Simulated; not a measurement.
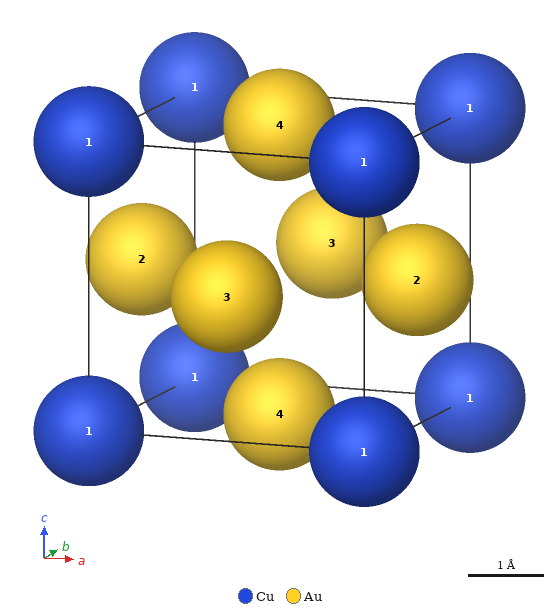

The starting point is a symmetric starting cell of CuAu$_{3}$. Style: spheres-only. Shown: the cell of the calculation, slightly off an axis.

Theory: DFT PBE, scalar-relativistic, plane waves, PAW. Set-up: plane-wave cutoff 420 eV; k-point mesh 10 × 10 × 10; occupations gaussian; smearing width 0.1 eV; no spin polarisation.

Change: All lengths are scaled by −1.0 % (volume −2.9 %), the atoms keeping their fractional coordinates. No relaxation follows. The starting cell wasn't computed here and needn't be at equilibrium, so pressure and forces aren't due to the change alone.

### What is the effect?

Some distances before and after: Au–Cu 2.814 → 2.787 Å, Au–Au 2.814 → 2.787 Å. The space group stays Pm-3m (No. 221). The pressure is 13.8 GPa (not all of it need come from the change, since the unchanged cell can be under pressure at this level too). All forces vanish by symmetry.

The PBE single point behind this (4 atoms in its input) took 6 s (wall time) on one thread (processor not recorded). Command: `dft run input.yaml --threads 1 --pin off --max-ram 1331MiB --backend cpu --events-out ev --progress --plain --runs-dir out`. The program was a development build.
